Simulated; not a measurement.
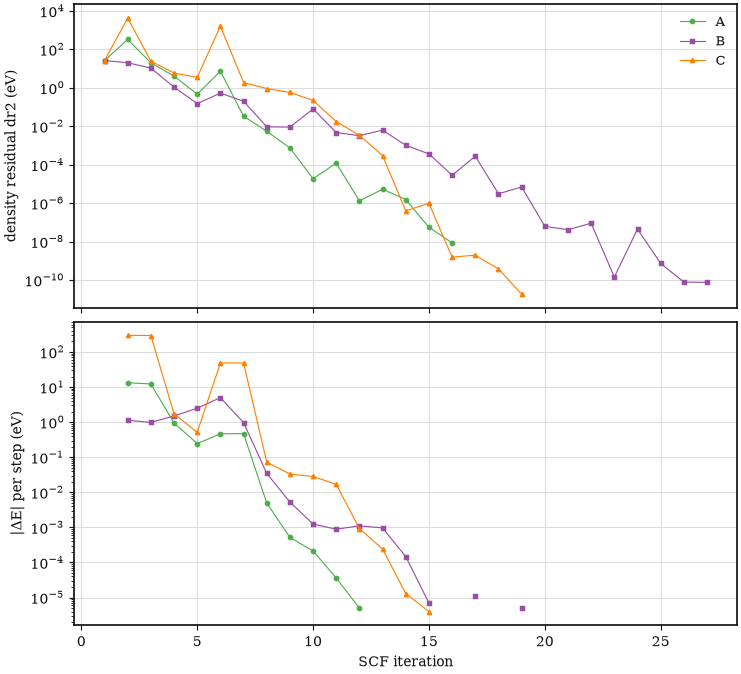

Several SCF runs on one cell, each with SCF settings of its own.
TiSiNi (Pnma, 12 atoms in the cell); DFT, PBE, PAW, plane waves, scalar-relativistic; cutoff 420 eV, 4×6×3 k-mesh, Gaussian smearing of 0.05 eV, collinear spins.
Iteration limit: 40.

A: Broyden, beta 0.7, preconditioner local_kerker
B: Broyden, beta 0.4, magnetisation mixing 0.1
C: Broyden, beta 0.9, history 8, no preconditioner

Which runs converged, and in how many iterations?

Run A converged in 16 iterations. Run C converged in 19 iterations. Run B converged in 27 iterations.

Which is quickest by iteration count?

Run A (Broyden, beta 0.7, preconditioner local_kerker), with 16 against 19 for the next.

The converged runs agree in energy within 1 meV per atom.

Run times: 3 timed runs behind this (inputs of 12 atoms) took 73 s to 1.9 min of wall time each, on 2 threads (processor not recorded). The program was a development build.
